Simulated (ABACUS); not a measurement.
# Electronic-structure run, with input and output: HgF2 (part 2 of 2)

Continued. System: HgF2 (Fm-3m, 3 atoms in the cell). Method: Kohn-Sham DFT of a periodic cell, LDA, PseudoDojo NC SR 0.4.1 LDA standard, no spin polarisation (ABACUS 3.10.1); cutoff 1142.88 eV, 6×6×6 k-mesh, fermi-dirac of 0.05 eV. The structure derives from an entry of the Crystallography Open Database.

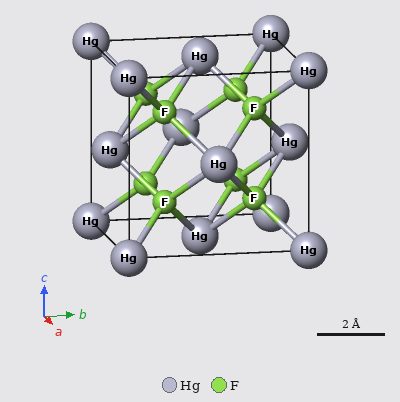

*The structure as given in the input (ball-and-stick view of the cell 4 times as large as that of the calculation, set on its symmetry axes, seen slightly off an axis). An atom can appear more than once, as a periodic image.*

**The program's output, continued**
```
----------------------------------------------------------

 PW ALGORITHM --------------- ION=   1  ELEC=   4--------------------------------

 Density error is 0.000192947539063
                          Error Threshold = 9.16121525933e-06
----------------------------------------------------------
     Energy           Rydberg                 eV
----------------------------------------------------------
 E_KohnSham     -431.6822846919      -5873.3387974680
 E_Harris       -431.7357481191      -5874.0662047124
 E_Fermi        0.5139347189         6.9924405775
----------------------------------------------------------

 PW ALGORITHM --------------- ION=   1  ELEC=   5--------------------------------

 Density error is 5.20442365591e-06
                          Error Threshold = 5.67492761949e-07
----------------------------------------------------------
     Energy           Rydberg                 eV
----------------------------------------------------------
 E_KohnSham     -431.6823091328      -5873.3391300033
 E_Harris       -431.6764113451      -5873.2588864849
 E_Fermi        0.5133860388         6.9849754011
----------------------------------------------------------

 PW ALGORITHM --------------- ION=   1  ELEC=   6--------------------------------

 Density error is 4.9254412688e-07
                          Error Threshold = 1.53071283997e-08
----------------------------------------------------------
     Energy           Rydberg                 eV
----------------------------------------------------------
 E_KohnSham     -431.6823099506      -5873.3391411297
 E_Harris       -431.6809442330      -5873.3205595886
 E_Fermi        0.5135249199         6.9868649760
----------------------------------------------------------

 PW ALGORITHM --------------- ION=   1  ELEC=   7--------------------------------

 Density error is 1.12435268642e-08
                          Error Threshold = 1.44865919671e-09
----------------------------------------------------------
     Energy           Rydberg                 eV
----------------------------------------------------------
 E_KohnSham     -431.6823100349      -5873.3391422774
 E_Harris       -431.6822889639      -5873.3388555922
 E_Fermi        0.5135496237         6.9872010883
----------------------------------------------------------

 PW ALGORITHM --------------- ION=   1  ELEC=   8--------------------------------

 Density error is 1.60421381394e-09
                          Error Threshold = 3.30691966593e-11
----------------------------------------------------------
     Energy           Rydberg                 eV
----------------------------------------------------------
 E_KohnSham     -431.6823100375      -5873.3391423130
 E_KS(sigma->0) -431.6823087143      -5873.3391243090
 E_Harris       -431.6822915933      -5873.3388913668
 E_band         -36.6599254935       -498.7838749667
 E_one_elec     -196.4863096586      -2673.3333903490
 E_Hartree      112.3795546636       1529.0022821274
 E_xc           -76.3828078274       -1039.2414156910
 E_Ewald        -271.1927445687      -3689.7665823924
 E_entropy(-TS) -0.0000026465        -0.0000360081
 E_descf        0.0000000000         0.0000000000
 E_exx          0.0000000000         0.0000000000
 E_Fermi        0.5135500558         6.9872069665
----------------------------------------------------------

 charge density convergence is achieved
 final etot is -5873.3391423 eV
 EFERMI = 6.9872069665 eV

 STATE ENERGY(eV) AND OCCUPATIONS    NSPIN == 1
 1/4 kpoint (Cartesian) = 0.0000 0.0000 0.0000 (3719 pws)
       1       -105.043     0.00925926
       2       -53.2609     0.00925926
       3       -53.2609     0.00925926
       4       -53.2609     0.00925926
       5       -14.1717     0.00925926
       6       -13.1908     0.00925926
       7        1.37221     0.00925926
       8        1.37221     0.00925926
       9        1.37221     0.00925926
      10        3.34096     0.00925926
      11        3.34096     0.00925926
      12        5.02160     0.00925926
      13        5.02160     0.00925926
      14        5.02160     0.00925926
      15        6.58058     0.00925654
      16        6.58058     0.00925654
      17        6.58058     0.00925654
      18        7.25795    4.10228e-05
      19        18.0632        0.00000
      20        18.0632        0.00000
      21        18.0632        0.00000
      22        21.6384        0.00000
      23        26.0955        0.00000
      24        26.0955        0.00000
      25        28.3770        0.00000
      26        28.3770        0.00000
      27        28.3770        0.00000

 2/4 kpoint (Cartesian) = 0.11785 0.11785 0.11785 (3737 pws)
       1       -105.043      0.0740741
       2       -53.2615      0.0740741
       3       -53.2610      0.0740741
       4       -53.2610      0.0740741
       5       -14.0900      0.0740741
       6       -13.2574      0.0740741
       7        1.49635      0.0740741
       8        1.49635      0.0740741
       9        1.70211      0.0740741
      10        3.25931      0.0740741
      11        3.25931      0.0740741
      12        4.17677      0.0740741
      13        4.96826      0.0740741
      14        4.96826      0.0740741
      15        6.16839      0.0740741
      16        6.50923      0.0740689
      17        6.50923      0.0740689
      18        8.38797    5.04392e-14
      19        16.6578    7.45196e-86
      20        18.4266        0.00000
      21        18.4266        0.00000
      22        23.5460        0.00000
      23        25.1588        0.00000
      24        25.1588        0.00000
      25        27.3359        0.00000
      26        28.6120        0.00000
      27        28.6120        0.00000

 3/4 kpoint (Cartesian) = 0.23570 0.23570 0.23570 (3723 pws)
       1       -105.043      0.0740741
       2       -53.2626      0.0740741
       3       -53.2612      0.0740741
       4       -53.2612      0.0740741
       5       -13.8887      0.0740741
       6       -13.4242      0.0740741
       7        1.73580      0.0740741
       8        1.73580      0.0740741
       9        2.58003      0.0740741
      10        3.22252      0.0740741
      11        3.25541      0.0740741
      12        3.25541      0.0740741
      13        4.62159      0.0740741
      14        4.62159      0.0740741
      15        5.08530      0.0740741
      16        6.45933      0.0740721
      17        6.45933      0.0740721
      18        10.1151    5.02219e-29
      19        15.1477    9.73776e-73
      20        19.2134        0.00000
      21        19.2134        0.00000
      22        24.1608        0.00000
      23        24.2693        0.00000
      24        24.2693        0.00000
      25        26.2715        0.00000
      26        28.2044        0.00000
      27        28.2044        0.00000

 4/4 kpoint (Cartesian) = 0.35355 0.35355 0.35355 (3750 pws)
       1       -105.043      0.0370370
       2       -53.2632      0.0370370
       3       -53.2613      0.0370370
       4       -53.2613      0.0370370
       5       -13.6882      0.0370370
       6       -13.6052      0.0370370
       7        1.83399      0.0370370
       8        1.83399      0.0370370
       9        2.85489      0.0370370
      10        3.44166      0.0370370
      11        3.44166      0.0370370
      12        3.73563      0.0370370
      13        3.84679      0.0370370
      14        4.24629      0.0370370
      15        4.24629      0.0370370
      16        6.47115      0.0370358
      17        6.47115      0.0370358
      18        11.0124    4.04075e-37
      19        14.4872    2.65888e-67
      20        19.6426        0.00000
      21        19.6426        0.00000
      22        23.6020        0.00000
      23        24.0195        0.00000
      24        24.0195        0.00000
      25        26.0206        0.00000
      26        27.8872        0.00000
      27        27.8872        0.00000

------------------------------------------------------------------------------------------
 TOTAL-FORCE (eV/Angstrom)
------------------------------------------------------------------------------------------
                       Hg1         0.0000000000         0.0000000000         0.0000000000
                        F1         0.0000000000         0.0000000000         0.0000000000
                        F2         0.0000000000         0.0000000000         0.0000000000
------------------------------------------------------------------------------------------

----------------------------------------------------------------
 TOTAL-STRESS (KBAR)
----------------------------------------------------------------
       -53.1259599257         0.0000000000        -0.0000000000
         0.0000000000       -53.1259599257        -0.0000000000
         0.0000000000        -0.0000000000       -53.1259599257
----------------------------------------------------------------
 TOTAL-PRESSURE: -53.125960 KBAR

 --------------------------------------------
 !FINAL_ETOT_IS -5873.3391423130160547 eV
 --------------------------------------------
```

**Standard output**
```
ABACUS v3.10.1

               Atomic-orbital Based Ab-initio Computation at UStc

 dft_functional readin is: pz
 dft_functional in pseudopot file is: SLAPWNOGXNOGC
 Please make sure this is what you need
 dft_functional readin is: pz
 dft_functional in pseudopot file is: SLA PW NOGXNOGC
 Please make sure this is what you need

%%%%%%%%%%%%%%%%%%%%%%%%%%%%%%%%%%%%%%%%%%%%%%%%%%%%%%%%%%%%%%%%%%%%%%%%%%%%%%%%%%%%%%%%%%%%%%%%%%%%%%%%%
 Warning: the number of valence electrons in pseudopotential > 12 for Hg: [Xe] 4f14 5d10 6s2
 Pseudopotentials with additional electrons can yield (more) accurate outcomes, but may be less efficient.
 If you're confident that your chosen pseudopotential is appropriate, you can safely ignore this warning.
%%%%%%%%%%%%%%%%%%%%%%%%%%%%%%%%%%%%%%%%%%%%%%%%%%%%%%%%%%%%%%%%%%%%%%%%%%%%%%%%%%%%%%%%%%%%%%%%%%%%%%%%%

 UNIFORM GRID DIM        : 45 * 45 * 45
 UNIFORM GRID DIM(BIG)   : 45 * 45 * 45
 ---------------------------------------------------------
 Self-consistent calculations for electrons
 ---------------------------------------------------------
 SPIN    KPOINTS         PROCESSORS  THREADS
 1       16              4           4
 ---------------------------------------------------------
 Use plane wave basis
 ---------------------------------------------------------
 ELEMENT NATOM       XC
 Hg      1
 F       2
 ---------------------------------------------------------
 Initial plane wave basis and FFT box
 ---------------------------------------------------------
 -------------------------------------------
 SELF-CONSISTENT :
 -------------------------------------------
 START CHARGE      : atomic
 ITER       ETOT/eV          EDIFF/eV         DRHO
 DA1     -5.87128331e+03   0.00000000e+00   3.5919e-01
 DA2     -5.87249326e+03  -1.20994868e+00   3.0075e-01
 DA3     -5.87332846e+03  -8.35199908e-01   3.1148e-03
 DA4     -5.87333880e+03  -1.03364581e-02   1.9295e-04
 DA5     -5.87333913e+03  -3.32535270e-04   5.2044e-06
 DA6     -5.87333914e+03  -1.11263920e-05   4.9254e-07
 DA7     -5.87333914e+03  -1.14769871e-06   1.1244e-08
 DA8     -5.87333914e+03  -3.56472942e-08   1.6042e-09
----------------------------------------------------------------
 TOTAL-STRESS (KBAR)
----------------------------------------------------------------
       -53.1259599257         0.0000000000        -0.0000000000
         0.0000000000       -53.1259599257        -0.0000000000
         0.0000000000        -0.0000000000       -53.1259599257
----------------------------------------------------------------
 TOTAL-PRESSURE: -53.125960 KBAR
```

This output came from the following input.

**Input file**
```
INPUT_PARAMETERS
suffix              HgF2
calculation         scf
basis_type          pw
pseudo_dir          ./
symmetry            1
dft_functional      pz
ecutwfc             84
pseudo_rcut         7
nspin               1
nbands              27
ks_solver           dav
smearing_method     fd
smearing_sigma      0.00367493
scf_thr             1e-08
scf_nmax            100
mixing_type         broyden
mixing_beta         0.7
cal_force           1
cal_stress          1
out_chg             1
kpar                4
```

**File STRU**
```
ATOMIC_SPECIES
Hg 200.5920 Hg.upf
F 18.9984 F.upf

LATTICE_CONSTANT
7.4027593915

LATTICE_VECTORS
0.0000000000 0.7071067812 0.7071067812
0.7071067812 0.0000000000 0.7071067812
0.7071067812 0.7071067812 0.0000000000

ATOMIC_POSITIONS
Cartesian

Hg
0.0
1
0.0000000000 0.0000000000 0.0000000000 1 1 1

F
0.0
2
1.0606601718 1.0606601718 1.0606601718 1 1 1
0.3535533906 0.3535533906 0.3535533906 1 1 1
```

**File KPT**
```
K_POINTS
0
Gamma
6 6 6 0 0 0
```

Launched with:
```bash
OMP_NUM_THREADS=1 mpirun -np 4 abacus > log
```

**Key numbers**

- outcome: converged
- space group (tolerance 0.01 Å): Fm-3m (225)
- electrons treated: 34
- free energy: −5873.3391 eV
- Fermi energy: 6.987 eV
- gap on the k-point mesh: 0.68 eV
- pressure: −5.31 GPa
- largest force (length of the vector): under 0.001 eV/Å
- hardware: 4 threads of AMD EPYC (Zen 5), 32 GiB of memory available, shared host

**Remarks**

Spin–orbit coupling is left out, which matters for Hg. The cell is under a tension of 5.3 GPa at this level, so it is not at its volume of zero pressure.
